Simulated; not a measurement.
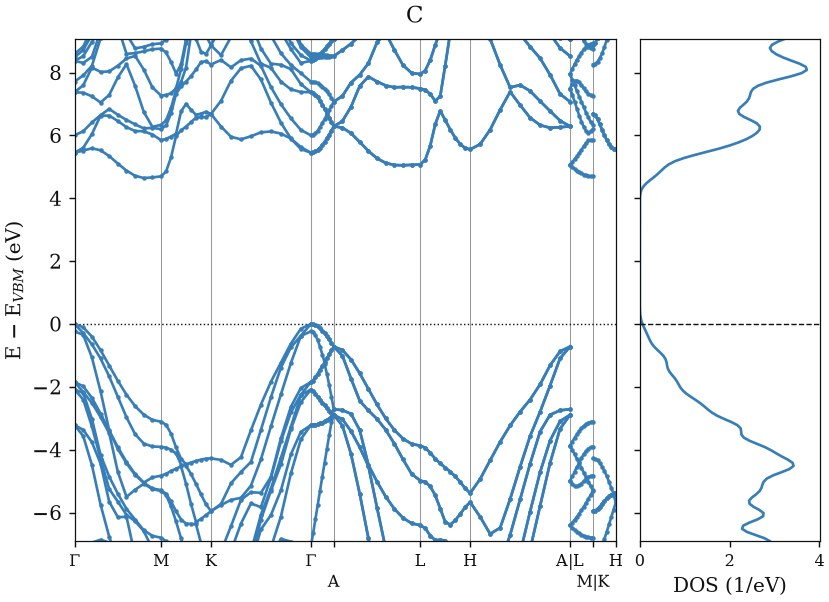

Band structure and density of states. Energies are counted from the top of the valence band. The DOS curve is built from the levels of the k mesh with Gaussians 0.55 eV wide, which also blur the band edges; ripples of that width can come from the mesh.

System: C, space group P6_3/mmc (No. 194), 8 atoms in the cell.

```
C
1.0
     2.52210    0.00000    0.00000
    -1.26105    2.18420    0.00000
     0.00000    0.00000    8.23710
C
8
Direct
  0.66667 0.33333 0.84375
  0.33333 0.66667 0.34375
  0.66667 0.33333 0.65625
  0.33333 0.66667 0.15625
  0.00000 0.00000 0.90625
  0.00000 0.00000 0.40625
  0.00000 0.00000 0.59375
  0.00000 0.00000 0.09375
```

Level of theory: r2SCAN, built-in PAW, no spin polarisation, no spin-orbit coupling, 12×12×4 k mesh, 500 eV cutoff, Fermi-Dirac smearing of 0.05 eV.

### What does the band structure say about the gap?

The material is gapped. The gap along this path is 4.64 eV and indirect, from the valence-band top at Γ to the conduction-band bottom between Γ and M; the smallest direct gap is 5.45 eV, at Γ. At M the lowest conduction band lies only 0.05 eV higher.

### Where is the tallest peak of the filled states in the window?

Within the window shown, the tallest peak of the filled states lies 4.5 eV under the valence-band top, at about 3.4 states per eV and cell.

### How much do the top valence band and the lowest conduction band disperse along the path?

The top valence band spans 5.4 eV and the lowest conduction band 2.7 eV.

### How many bands meet at the valence-band top?

Two bands meet at the valence-band top at Γ: it is doubly degenerate (spin aside).

The PAW data sets were made with another functional. LDA, GGA and most meta-GGA functionals understate gaps. This is a hexagonal form of diamond, not graphite.

Cost: the r2SCAN band structure behind this (8 atoms in its input) took 9.4 s of wall time on 4 threads of Intel Xeon at 2.5 GHz (Skylake/Cascade Lake). Launch command: `dft run input.yaml --threads 4 --pin off --max-ram 11264MiB --backend cpu --events-out ev --progress --plain --runs-dir out`. The host was shared, and the program was a development build.
